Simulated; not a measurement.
Input of the run:

```
crystal:
  lattice:
    - [3.6686266296, 0.0, 0.0]
    - [-1.8343133148, 3.1771238582, 0.0]
    - [0.0, 0.0, 5.8096313547]
  atoms:
    - { symbol: Sn, position: [0.0, 0.0, 0.0] }
    - { symbol: S, position: [0.3333333333, 0.6666666667, 0.254469404] }
    - { symbol: S, position: [0.6666666667, 0.3333333333, 0.745530596] }
basis:
  ecutwfc: 420
kpoints:
  mp_grid: { grid: [9, 9, 6] }
  band_path:
    path:
      - [[0.0, 0.0, 0.0], [0.5, 0.0, 0.0], [0.33333333, 0.33333333, 0.0], [0.0, 0.0, 0.0], [0.0, 0.0, 0.5], [0.5, 0.0, 0.5], [0.33333333, 0.33333333, 0.5], [0.0, 0.0, 0.5]]
      - [[0.5, 0.0, 0.5], [0.5, 0.0, 0.0]]
      - [[0.33333333, 0.33333333, 0.5], [0.33333333, 0.33333333, 0.0]]
    npoints: 14
hamiltonian:
  xc: pbe
  dispersion: d3bj
scf:
  occupations: { method: gaussian, width: 0.02 }
  n_extra_bands: 7
output:
  forces: true
  stress: true
  eigenvalues: true
  populations: true
  dos: { projected: true, de: 0.02, nscf_kmesh: { grid: [14, 14, 9] } }
  bader: true
  write_density: true
  write_potential: true
  elf: true
  volumetric_format: npy
```

Launched with:
```bash
dft run input.yaml --threads 1 --pin off --max-ram 2560MiB --backend cpu --events-out ev --progress --plain --runs-dir out
```

Predict the main features of the band structure. The path is Γ–M–K–Γ–A–L–H–A|L–M|H–K.

A semiconductor. The gap along this path is 1.28 eV and indirect, from the valence-band top between K and Γ to the conduction-band bottom between L and M; the smallest direct gap is 1.71 eV, at Γ. The top valence band spans 1.6 eV and the lowest conduction band 1.7 eV. The direct gaps are 3.36 eV at K, 1.99 eV at M and 1.71 eV at Γ.

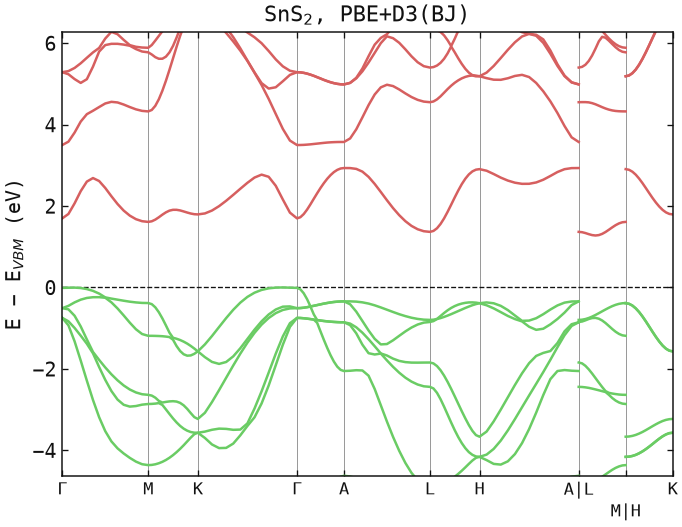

Band structure. Energies are counted from the top of the valence band.

A run of the PBE+D3(BJ) single point behind this (3 atoms in its input) took 30 s of wall time on one thread of Arm Neoverse V2. The host was shared with other jobs. The program was a development build.
